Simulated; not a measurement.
# Run report: Ti₁₂Cl, single-point calculation (part 2 of 4)

Ti₁₂Cl (slab, 13 atoms in the cell); DFT PBE, scalar-relativistic, plane waves, PAW, PAW set soft_1, spin-polarised; cutoff 420 eV, 5×6×1 k-mesh, Gaussian smearing of 0.1 eV, collinear spins. The structure derives from a Materials Project entry.

Geometry of the input (Å; fractional positions):
```
5.6639  0.0000  0.0000
0.0000  4.5793  0.0000
0.0000  0.0000  23.5507
Ti 0.2500  0.0000  0.1698
Ti 0.7500  0.0000  0.1698
Ti 0.0000  0.5000  0.2260
Ti 0.5000  0.5000  0.2260
Ti 0.2500  0.0000  0.2821
Ti 0.7500  0.0000  0.2821
Ti 0.2500  0.5000  0.3395
Ti 0.7500  0.5000  0.3395
Ti 0.0000  0.0000  0.3940
Ti 0.5000  0.0000  0.3940
Ti 0.2500  0.5000  0.4480
Ti 0.7500  0.5000  0.4480
Cl 0.3750  0.7500  0.5656
```

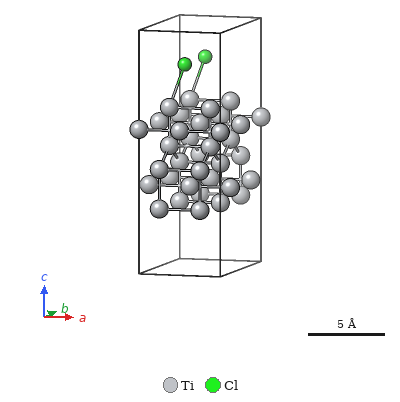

**Figure 1.** The input geometry (ball-and-stick view of the 1 × 2 repeat of the cell, with the vacuum cut short, seen slightly off an axis). An atom can appear more than once, as a periodic image.

Log, continued
```
SCF iter   1: F=—  HF=-31080.345571 eV  |F-HF|=—  |Δ(HF+E_count)|=         —  Δρ=2.81e-2 (↑2.78e-2 ↓2.81e-2)  dr2=1.64e2  dr2_m=1.09e-1  M=0.251 μB ∫|m|=0.397 μB  β_m=0.40  ethr=3.10e-3  p=-0.000 e·Å  D=-1.38e-8 V/Å  ΔV_dip=0.00 eV  dr2_dipole=4.03e0  V_vac-E_F(+/−)=7.97/7.97 eV  ⟨swp⟩=9.2  Hψ=13071  notcnv=0
Mixer restart at iter 1: flushing history
efield: sawtooth ramp at fractional position 0.8477 (placed from the atoms, in the widest stretch of the axis that holds none; the zero of the levels goes with the place), width 0.0400; the density the first Hamiltonian is built on has a dipole p = -0.000 e·Å; the dipole correction subtracts the counter field D = -1.38e-8 V/Å, which shifts the + side's vacuum level by +0.00 eV against the − side's; the planar-averaged density in the ramp window peaks in size at 4.7e-7 e/Å³
preconditioner: auto → LDOS  [metal: Δε(μ)=0.001 eV  Ē_g=2.932 eV  σ=0.100 eV  W_gap=0.01  n_scr=104 (ndim 8)  ℏωp=11.1 eV  f_vac=0.512  D(μ)=23.76/eV (n_scr^D=184)]
spin=Collinear: LDOS preconditioning applied to the charge; magnetization (m = ρ↑ − ρ↓) channel mixes plain (no charge-response kernel on spin).
SCF iter   2: F=—  HF=-31073.710519 eV  |F-HF|=—  |Δ(HF+E_count)|=    6.64e0  Δρ=1.94e-2 (↑1.93e-2 ↓1.94e-2)  dr2=7.54e1  dr2_m=8.28e-2  M=0.066 μB ∫|m|=0.207 μB  β_m=0.54  ethr=3.10e-3  p=-0.269 e·Å  D=-7.96e-2 V/Å  ΔV_dip=1.87 eV  dr2_dipole=2.35e0  V_vac-E_F(+/−)=7.81/5.93 eV  ⟨swp⟩=4.0  Hψ=5457  notcnv=0  defer=135
density mixer auto → msr1: a metal under ldos (density of states about μ 3.08 of a free-electron gas's, 104 screened modes)
SCF iter   3: F=—  HF=-31070.142919 eV  |F-HF|=—  |Δ(HF+E_count)|=    3.57e0  Δρ=8.84e-3 (↑8.84e-3 ↓8.76e-3)  dr2=1.84e1  dr2_m=3.45e-4  M=-0.024 μB ∫|m|=0.058 μB  β_m=0.54  ethr=3.10e-3  p=-0.807 e·Å  D=-2.39e-1 V/Å  ΔV_dip=5.63 eV  dr2_dipole=8.92e0  V_vac-E_F(+/−)=7.56/1.93 eV  ⟨swp⟩=7.7  Hψ=11364  notcnv=1  defer=167
SCF iter   4: F=—  HF=-31069.832640 eV  |F-HF|=—  |Δ(HF+E_count)|=   3.10e-1  Δρ=3.61e-3 (↑3.61e-3 ↓3.58e-3)  dr2=1.43e0  dr2_m=5.94e-4  M=-0.015 μB ∫|m|=0.053 μB  β_m=0.68  ethr=3.10e-3  p=-0.659 e·Å  D=-1.95e-1 V/Å  ΔV_dip=4.60 eV  dr2_dipole=8.42e-1  V_vac-E_F(+/−)=7.37/2.77 eV  ⟨swp⟩=3.8  Hψ=4155  notcnv=0  defer=162
SCF iter   5: F=—  HF=-31069.886091 eV  |F-HF|=—  |Δ(HF+E_count)|=   5.35e-2  Δρ=1.87e-3 (↑1.86e-3 ↓1.87e-3)  dr2=6.35e-1  dr2_m=3.26e-5  M=-0.015 μB ∫|m|=0.038 μB  β_m=0.64  ethr=9.45e-4  p=-0.614 e·Å  D=-1.82e-1 V/Å  ΔV_dip=4.28 eV  dr2_dipole=3.30e-1  V_vac-E_F(+/−)=7.16/2.87 eV  ⟨swp⟩=3.0  Hψ=4453  notcnv=0  defer=122
SCF iter   6: F=—  HF=-31069.875535 eV  |F-HF|=—  |Δ(HF+E_count)|=   1.06e-2  Δρ=7.30e-4 (↑7.30e-4 ↓7.24e-4)  dr2=1.37e-1  dr2_m=9.94e-6  M=-0.013 μB ∫|m|=0.028 μB  β_m=0.70  ethr=4.21e-4  p=-0.577 e·Å  D=-1.71e-1 V/Å  ΔV_dip=4.02 eV  dr2_dipole=6.71e-2  V_vac-E_F(+/−)=7.10/3.08 eV  ⟨swp⟩=2.2  Hψ=3531  notcnv=0  defer=119
SCF iter   7: F=—  HF=-31069.873127 eV  |F-HF|=—  |Δ(HF+E_count)|=   2.41e-3  Δρ=2.89e-4 (↑2.84e-4 ↓2.89e-4)  dr2=2.00e-2  dr2_m=2.61e-6  M=-0.012 μB ∫|m|=0.026 μB  β_m=0.82  ethr=9.04e-5  p=-0.550 e·Å  D=-1.63e-1 V/Å  ΔV_dip=3.84 eV  dr2_dipole=1.10e-2  V_vac-E_F(+/−)=7.09/3.25 eV  ⟨swp⟩=2.3  Hψ=3773  notcnv=0  defer=117
SCF iter   8: F=—  HF=-31069.873126 eV  |F-HF|=—  |Δ(HF+E_count)|=   7.52e-7  Δρ=1.59e-4 (↑1.59e-4 ↓1.58e-4)  dr2=3.28e-3  dr2_m=1.14e-6  M=-0.011 μB ∫|m|=0.022 μB  β_m=0.72  ethr=1.32e-5  p=-0.537 e·Å  D=-1.59e-1 V/Å  ΔV_dip=3.74 eV  dr2_dipole=1.55e-3  V_vac-E_F(+/−)=7.08/3.34 eV  ⟨swp⟩=2.7  Hψ=3646  notcnv=0  defer=116
SCF iter   9: F=—  HF=-31069.873043 eV  |F-HF|=—  |Δ(HF+E_count)|=   8.36e-5  Δρ=4.51e-5 (↑4.41e-5 ↓4.51e-5)  dr2=3.87e-4  dr2_m=5.39e-7  M=-0.010 μB ∫|m|=0.022 μB  β_m=0.74  ethr=2.17e-6  p=-0.531 e·Å  D=-1.57e-1 V/Å  ΔV_dip=3.70 eV  dr2_dipole=1.63e-4  V_vac-E_F(+/−)=7.08/3.37 eV  ⟨swp⟩=2.4  Hψ=3925  notcnv=0  defer=116
SCF iter  10: F=—  HF=-31069.873044 eV  |F-HF|=—  |Δ(HF+E_count)|=   1.39e-6  Δρ=2.02e-5 (↑1.96e-5 ↓2.02e-5)  dr2=3.15e-5  dr2_m=2.99e-7  M=-0.009 μB ∫|m|=0.021 μB  β_m=0.75  ethr=2.57e-7  p=-0.529 e·Å  D=-1.57e-1 V/Å  ΔV_dip=3.69 eV  dr2_dipole=1.27e-5  V_vac-E_F(+/−)=7.08/3.39 eV  ⟨swp⟩=2.7  Hψ=4051  notcnv=0  defer=116
SCF iter  11: F=—  HF=-31069.873045 eV  |F-HF|=—  |Δ(HF+E_count)|=   1.50e-6  Δρ=9.82e-6 (↑8.17e-6 ↓9.82e-6)  dr2=7.45e-6  dr2_m=1.97e-7  M=-0.008 μB ∫|m|=0.020 μB  β_m=0.72  ethr=2.09e-8  p=-0.528 e·Å  D=-1.57e-1 V/Å  ΔV_dip=3.69 eV  dr2_dipole=2.61e-6  V_vac-E_F(+/−)=7.08/3.39 eV  ⟨swp⟩=2.8  Hψ=4090  notcnv=0  defer=116
SCF iter  12: F=—  HF=-31069.873046 eV  |F-HF|=—  |Δ(HF+E_count)|=   2.45e-7  Δρ=5.72e-6 (↑5.44e-6 ↓5.72e-6)  dr2=1.63e-7  dr2_m=1.42e-7  M=-0.008 μB ∫|m|=0.019 μB  β_m=0.86  ethr=4.93e-9  p=-0.528 e·Å  D=-1.56e-1 V/Å  ΔV_dip=3.69 eV  dr2_dipole=1.24e-9  V_vac-E_F(+/−)=7.08/3.39 eV  ⟨swp⟩=2.9  Hψ=4145  notcnv=0  defer=116
SCF iter  13: F=—  HF=-31069.873046 eV  |F-HF|=—  |Δ(HF+E_count)|=   6.16e-7  Δρ=4.25e-6 (↑4.23e-6 ↓4.25e-6)  dr2=6.37e-8  dr2_m=9.07e-8  M=-0.007 μB ∫|m|=0.018 μB  β_m=0.93  ethr=1.08e-10  p=-0.528 e·Å  D=-1.56e-1 V/Å  ΔV_dip=3.68 eV  dr2_dipole=3.01e-9  V_vac-E_F(+/−)=7.08/3.39 eV  ⟨swp⟩=3.8  Hψ=6587  notcnv=0  defer=116
SCF iter  14: F=—  HF=-31069.873047 eV  |F-HF|=—  |Δ(HF+E_count)|=   2.10e-7  Δρ=3.46e-6 (↑3.29e-6 ↓3.46e-6)  dr2=4.17e-8  dr2_m=5.62e-8  M=-0.005 μB ∫|m|=0.017 μB  β_m=0.97  ethr=4.22e-11  p=-0.528 e·Å  D=-1.56e-1 V/Å  ΔV_dip=3.69 eV  dr2_dipole=1.02e-9  V_vac-E_F(+/−)=7.08/3.39 eV  ⟨swp⟩=3.4  Hψ=6370  notcnv=0  defer=116
SCF iter  15: F=—  HF=-31069.873047 eV  |F-HF|=—  |Δ(HF+E_count)|=   1.83e-7  Δρ=2.62e-6 (↑2.62e-6 ↓2.21e-6)  dr2=2.88e-8  dr2_m=2.77e-8  M=-0.004 μB ∫|m|=0.016 μB  β_m=0.98  ethr=2.76e-11  p=-0.528 e·Å  D=-1.56e-1 V/Å  ΔV_dip=3.69 eV  dr2_dipole=2.35e-9  V_vac-E_F(+/−)=7.08/3.39 eV  ⟨swp⟩=4.2  Hψ=6638  notcnv=0  defer=116
SCF iter  16: F=—  HF=-31069.873047 eV  |F-HF|=—  |Δ(HF+E_count)|=   2.04e-7  Δρ=2.09e-6 (↑2.09e-6 ↓1.82e-6)  dr2=1.50e-8  dr2_m=1.82e-8  M=-0.002 μB ∫|m|=0.015 μB  β_m=0.99  ethr=1.91e-11  p=-0.528 e·Å  D=-1.56e-1 V/Å  ΔV_dip=3.69 eV  dr2_dipole=5.69e-10  V_vac-E_F(+/−)=7.08/3.39 eV  ⟨swp⟩=4.3  Hψ=6793  notcnv=0  defer=116
SCF iter  17: F=—  HF=-31069.873047 eV  |F-HF|=—  |Δ(HF+E_count)|=   6.91e-8  Δρ=1.94e-6 (↑1.69e-6 ↓1.94e-6)  dr2=7.59e-9  dr2_m=1.72e-8  M=-0.001 μB ∫|m|=0.014 μB  β_m=1.00  ethr=9.94e-12  p=-0.528 e·Å  D=-1.56e-1 V/Å  ΔV_dip=3.69 eV  dr2_dipole=1.36e-11  V_vac-E_F(+/−)=7.08/3.39 eV  ⟨swp⟩=4.0  Hψ=6764  notcnv=0  defer=116
SCF iter  18: F=—  HF=-31069.873047 eV  |F-HF|=—  |Δ(HF+E_count)|=   4.13e-8  Δρ=1.70e-6 (↑1.70e-6 ↓1.66e-6)  dr2=9.76e-10  dr2_m=1.56e-8  M=-0.001 μB ∫|m|=0.014 μB  β_m=1.00  ethr=5.03e-12  p=-0.528 e·Å  D=-1.56e-1 V/Å  ΔV_dip=3.69 eV  dr2_dipole=3.63e-11  V_vac-E_F(+/−)=7.08/3.39 eV  ⟨swp⟩=3.9  Hψ=6833  notcnv=0  defer=116
SCF iter  19: F=—  HF=-31069.873047 eV  |F-HF|=—  |Δ(HF+E_count)|=   3.39e-8  Δρ=1.57e-6 (↑1.57e-6 ↓1.57e-6)  dr2=1.79e-9  dr2_m=1.35e-8  M=-0.001 μB ∫|m|=0.014 μB  β_m=1.00  ethr=1.00e-12  p=-0.528 e·Å  D=-1.56e-1 V/Å  ΔV_dip=3.69 eV  dr2_dipole=1.20e-11  V_vac-E_F(+/−)=7.08/3.39 eV  ⟨swp⟩=4.7  Hψ=7278  notcnv=0  defer=116
SCF iter  20: F=—  HF=-31069.873047 eV  |F-HF|=—  |Δ(HF+E_count)|=   7.17e-8  Δρ=1.51e-6 (↑1.45e-6 ↓1.51e-6)  dr2=1.87e-9  dr2_m=1.20e-8  M=0.000 μB ∫|m|=0.013 μB  β_m=1.00  ethr=1.00e-12  p=-0.528 e·Å  D=-1.56e-1 V/Å  ΔV_dip=3.69 eV  dr2_dipole=1.94e-11  V_vac-E_F(+/−)=7.08/3.39 eV  ⟨swp⟩=5.7  Hψ=8193  notcnv=0  defer=116
SCF iter  21: F=—  HF=-31069.873047 eV  |F-HF|=—  |Δ(HF+E_count)|=   5.84e-8  Δρ=1.49e-6 (↑1.49e-6 ↓1.44e-6)  dr2=5.33e-10  dr2_m=1.19e-8  M=0.001 μB ∫|m|=0.013 μB  β_m=1.00  ethr=1.00e-12  p=-0.528 e·Å  D=-1.56e-1 V/Å  ΔV_dip=3.69 eV  dr2_dipole=1.63e-11  V_vac-E_F(+/−)=7.08/3.39 eV  ⟨swp⟩=5.6  Hψ=7746  notcnv=0  defer=116
SCF iter  22: F=—  HF=-31069.873047 eV  |F-HF|=—  |Δ(HF+E_count)|=   1.20e-8  Δρ=1.48e-6 (↑1.47e-6 ↓1.48e-6)  dr2=7.25e-11  dr2_m=1.21e-8  M=0.001 μB ∫|m|=0.013 μB  β_m=1.00  ethr=1.00e-12  p=-0.528 e·Å  D=-1.56e-1 V/Å  ΔV_dip=3.69 eV  dr2_dipole=2.73e-12  V_vac-E_F(+/−)=7.08/3.39 eV  ⟨swp⟩=3.4  Hψ=6202  notcnv=0  defer=116
SCF iter  23: F=-31069.873047 eV  HF=-31069.873047 eV  |F-HF|=1.22e-8  |Δ(HF+E_count)|=   1.86e-7  Δρ=2.05e-6 (↑2.05e-6 ↓1.93e-6)  dr2=2.31e-9  dr2_m=2.20e-8  M=0.003 μB ∫|m|=0.019 μB  β_m=1.00  ethr=1.00e-12  p=-0.528 e·Å  D=-1.56e-1 V/Å  ΔV_dip=3.69 eV  dr2_dipole=3.62e-11  V_vac-E_F(+/−)=7.08/3.39 eV  ⟨swp⟩=7.2  Hψ=10317  notcnv=0  defer=116
SCF iter  24: F=-31069.873048 eV  HF=-31069.873048 eV  |F-HF|=3.61e-8  |Δ(HF+E_count)|=   3.03e-7  Δρ=3.38e-6 (↑3.09e-6 ↓3.38e-6)  dr2=5.97e-9  dr2_m=5.76e-8  M=0.007 μB ∫|m|=0.031 μB  β_m=1.00  ethr=1.00e-12  p=-0.528 e·Å  D=-1.56e-1 V/Å  ΔV_dip=3.69 eV  dr2_dipole=1.15e-13  V_vac-E_F(+/−)=7.08/3.39 eV  ⟨swp⟩=7.6  Hψ=10733  notcnv=0  defer=116
SCF iter  25: F=-31069.873049 eV  HF=-31069.873049 eV  |F-HF|=9.66e-8  |Δ(HF+E_count)|=   8.26e-7  Δρ=5.56e-6 (↑5.56e-6 ↓5.07e-6)  dr2=1.55e-8  dr2_m=1.56e-7  M=0.013 μB ∫|m|=0.051 μB  β_m=1.00  ethr=1.00e-12  p=-0.528 e·Å  D=-1.56e-1 V/Å  ΔV_dip=3.69 eV  dr2_dipole=1.09e-11  V_vac-E_F(+/−)=7.08/3.39 eV  ⟨swp⟩=8.6  Hψ=11377  notcnv=0  defer=116
SCF iter  26: F=-31069.873052 eV  HF=-31069.873052 eV  |F-HF|=2.44e-7  |Δ(HF+E_count)|=   3.16e-6  Δρ=8.74e-6 (↑8.74e-6 ↓8.72e-6)  dr2=2.81e-8  dr2_m=4.23e-7  M=0.021 μB ∫|m|=0.083 μB  β_m=1.00  ethr=1.00e-12  p=-0.528 e·Å  D=-1.56e-1 V/Å  ΔV_dip=3.69 eV  dr2_dipole=2.09e-10  V_vac-E_F(+/−)=7.08/3.39 eV  ⟨swp⟩=9.7  Hψ=12854  notcnv=0  defer=116
SCF iter  27: F=-31069.873063 eV  HF=-31069.873063 eV  |F-HF|=6.19e-7  |Δ(HF+E_count)|=   1.11e-5  Δρ=1.52e-5 (↑1.52e-5 ↓1.48e-5)  dr2=1.58e-7  dr2_m=1.23e-6  M=0.035 μB ∫|m|=0.142 μB  β_m=1.00  ethr=1.00e-12  p=-0.528 e·Å  D=-1.56e-1 V/Å  ΔV_dip=3.69 eV  dr2_dipole=2.61e-8  V_vac-E_F(+/−)=7.08/3.39 eV  ⟨swp⟩=10.8  Hψ=14954  notcnv=0  defer=116
SCF iter  28: F=-31069.873108 eV  HF=-31069.873107 eV  |F-HF|=1.11e-6  |Δ(HF+E_count)|=   4.43e-5  Δρ=2.44e-5 (↑2.44e-5 ↓2.32e-5)  dr2=7.83e-7  dr2_m=3.05e-6  M=0.050 μB ∫|m|=0.238 μB  β_m=1.00  ethr=1.00e-12  p=-0.528 e·Å  D=-1.56e-1 V/Å  ΔV_dip=3.69 eV  dr2_dipole=4.27e-8  V_vac-E_F(+/−)=7.08/3.39 eV  ⟨swp⟩=11.9  Hψ=15569  notcnv=0  defer=116
SCF iter  29: F=-31069.873244 eV  HF=-31069.873252 eV  |F-HF|=8.06e-6  |Δ(HF+E_count)|=   1.45e-4  Δρ=4.21e-5 (↑4.21e-5 ↓3.45e-5)  dr2=1.18e-5  dr2_m=7.13e-6  M=0.076 μB ∫|m|=0.418 μB  β_m=1.00  ethr=1.00e-12  p=-0.528 e·Å  D=-1.56e-1 V/Å  ΔV_dip=3.68 eV  dr2_dipole=1.47e-6  V_vac-E_F(+/−)=7.08/3.39 eV  ⟨swp⟩=12.8  Hψ=17708  notcnv=0  defer=116
SCF iter  30: F=-31069.872870 eV  HF=-31069.873589 eV  |F-HF|=7.20e-4  |Δ(HF+E_count)|=   3.37e-4  Δρ=1.26e-4 (↑1.26e-4 ↓1.06e-4)  dr2=6.80e-4  dr2_m=1.17e-5  M=0.145 μB ∫|m|=0.785 μB  β_m=1.00  ethr=1.00e-12  p=-0.528 e·Å  D=-1.56e-1 V/Å  ΔV_dip=3.68 eV  dr2_dipole=8.71e-5  V_vac-E_F(+/−)=7.08/3.39 eV  ⟨swp⟩=14.3  Hψ=18399  notcnv=0  defer=116  recentre
SCF iter  31: F=-31069.873122 eV  HF=-31069.873579 eV  |F-HF|=4.57e-4  |Δ(HF+E_count)|=   9.97e-6  Δρ=1.09e-4 (↑1.09e-4 ↓7.95e-5)  dr2=4.29e-4  dr2_m=9.19e-6  M=0.115 μB ∫|m|=0.729 μB  β_m=1.00  ethr=1.00e-12  p=-0.528 e·Å  D=-1.56e-1 V/Å  ΔV_dip=3.68 eV  dr2_dipole=5.62e-5  V_vac-E_F(+/−)=7.08/3.39 eV  ⟨swp⟩=11.1  Hψ=15668  notcnv=0  defer=116  recentre
SCF iter  32: F=-31069.873300 eV  HF=-31069.873576 eV  |F-HF|=2.76e-4  |Δ(HF+E_count)|=   3.43e-6  Δρ=9.37e-5 (↑9.37e-5 ↓5.60e-5)  dr2=2.68e-4  dr2_m=7.76e-6  M=0.097 μB ∫|m|=0.709 μB  β_m=0.89  ethr=1.00e-12  p=-0.528 e·Å  D=-1.57e-1 V/Å  ΔV_dip=3.69 eV  dr2_dipole=2.85e-5  V_vac-E_F(+/−)=7.08/3.39 eV  ⟨swp⟩=10.0  Hψ=14687  notcnv=0  defer=116
SCF iter  33: F=-31069.873072 eV  HF=-31069.873269 eV  |F-HF|=1.97e-4  |Δ(HF+E_count)|=         —  Δρ=1.84e-4 (↑1.59e-4 ↓1.84e-4)  dr2=3.95e-4  dr2_m=9.05e-5  M=0.116 μB ∫|m|=1.111 μB  β_m=0.89  ethr=1.00e-12  p=-0.528 e·Å  D=-1.56e-1 V/Å  ΔV_dip=3.68 eV  dr2_dipole=4.82e-6  V_vac-E_F(+/−)=7.08/3.39 eV  ⟨swp⟩=15.3  Hψ=19326  notcnv=0  defer=116
SCF iter  34: F=—  HF=-31069.873371 eV  |F-HF|=—  |Δ(HF+E_count)|=   1.02e-4  Δρ=1.11e-4 (↑1.09e-4 ↓1.11e-4)  dr2=3.38e-4  dr2_m=2.29e-5  M=0.098 μB ∫|m|=0.544 μB  β_m=0.71  ethr=1.00e-12  p=-0.529 e·Å  D=-1.57e-1 V/Å  ΔV_dip=3.69 eV  dr2_dipole=1.96e-5  V_vac-E_F(+/−)=7.08/3.39 eV  ⟨swp⟩=14.1  Hψ=20705  notcnv=0  defer=116
SCF iter  35: F=—  HF=-31069.873476 eV  |F-HF|=—  |Δ(HF+E_count)|=   1.05e-4  Δρ=6.43e-5 (↑6.43e-5 ↓6.38e-5)  dr2=3.35e-5  dr2_m=2.02e-5  M=0.106 μB ∫|m|=0.636 μB  β_m=0.57  ethr=1.00e-12  p=-0.528 e·Å  D=-1.57e-1 V/Å  ΔV_dip=3.69 eV  dr2_dipole=6.92e-6  V_vac-E_F(+/−)=7.08/3.39 eV  ⟨swp⟩=12.0  Hψ=16687  notcnv=0  defer=116
```

Timing: the PBE single point behind this (13 atoms in its input) took 4.4 min of wall time on 2 threads of AMD EPYC 9R45 (Zen 5), with a peak memory of 1.9 GiB. Launch command: `dft run input.yaml --threads 2 --pin off --max-ram 6144MiB --backend cpu --events-out ev --progress --plain --runs-dir out`. The host was shared with other jobs. The program was a development build.
